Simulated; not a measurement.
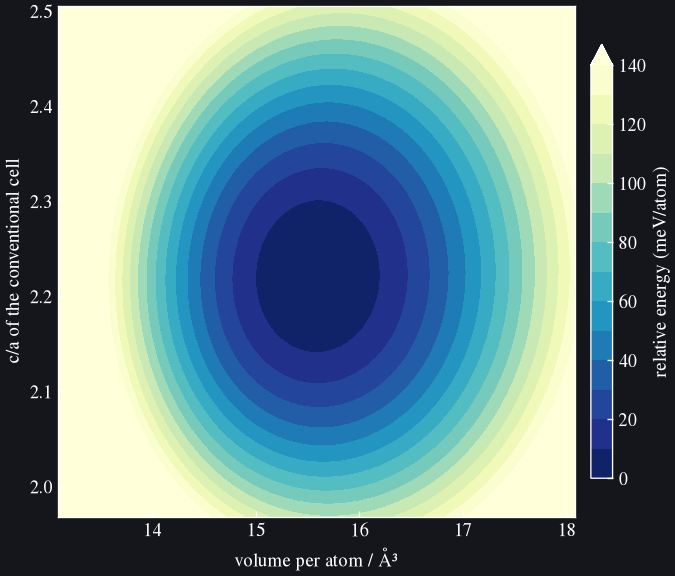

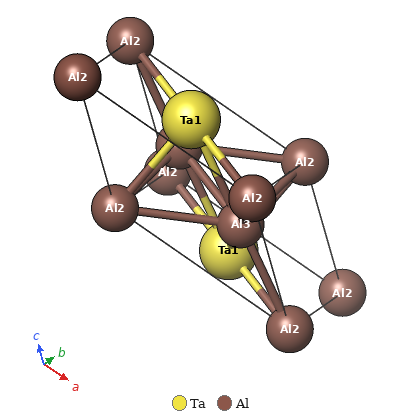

Energy landscape of TaAl₃ (I4/mmm, No. 139; 4 atoms in the cell). The energy is mapped over volume and the cell's shape. The first coordinate is: volume per atom; the second: c/a of the conventional cell. Nothing is relaxed (symmetry fixes all fractional coordinates). The scan uses a 7 × 7 grid. Points are written as (first, second). Energies are in meV/atom, from the lowest grid point. Method: DFT PBEsol, scalar-relativistic, plane waves, PAW. Settings: cutoff 420 eV, k-mesh 16×16×16, gaussian smearing 0.15 eV, no spin polarisation.

Drawn: filled contours, one colour for all values above the top of the scale. Between grid points the surface is interpolated. The second picture is the structure at the lowest point

Where are the wells?

Answer. The lowest grid point is at (15.58 Å³, 2.221). No other kind of well shows on this grid. The highest grid point, (13.09 Å³, 2.505), lies 387 meV/atom above the lowest. Round the minimum the two coordinates are nearly uncoupled.

Grid values (meV/atom):

| c/a of the conventional cell ↓, volume per atom → | 13.09 | 13.92 | 14.75 | 15.58 | 16.41 | 17.25 | 18.08 |
| --- | --- | --- | --- | --- | --- | --- | --- |
| 2.505 | 387 | 235 | 150 | 117 | 123 | 159 | 218 |
| 2.406 | 300 | 156 | 78 | 51 | 64 | 106 | 170 |
| 2.312 | 248 | 109 | 35 | 13 | 29 | 74 | 142 |
| 2.221 | 230 | 92 | 21 | 0 | 18 | 65 | 134 |
| 2.133 | 243 | 105 | 33 | 12 | 29 | 76 | 145 |
| 2.049 | 283 | 144 | 70 | 46 | 62 | 106 | 173 |
| 1.968 | 347 | 204 | 127 | 101 | 112 | 154 | 218 |

The input of one point:

```yaml
crystal:
  lattice:
    - [-1.9145595457, 1.9145595457, 4.2514889255]
    - [1.9145595457, -1.9145595457, 4.2514889255]
    - [1.9145595457, 1.9145595457, -4.2514889255]
  atoms:
    - { symbol: Ta, position: [0.5, 0.5, 0.0] }
    - { symbol: Al, position: [0.0, 0.0, 0.0] }
    - { symbol: Al, position: [0.75, 0.25, 0.5] }
    - { symbol: Al, position: [0.25, 0.75, 0.5] }
basis:
  ecutwfc: 420
kpoints:
  mp_grid: { grid: [16, 16, 16] }
hamiltonian:
  xc: pbesol
scf:
  occupations: { method: gaussian, width: 0.15 }
output:
  forces: true
  stress: true
  eigenvalues: true
  write_density: true
  write_potential: true
  elf: true
  volumetric_format: npy
```

Time for the 49 points that were run: 7.5 min on 2 threads of Arm Neoverse V2 (shared host).
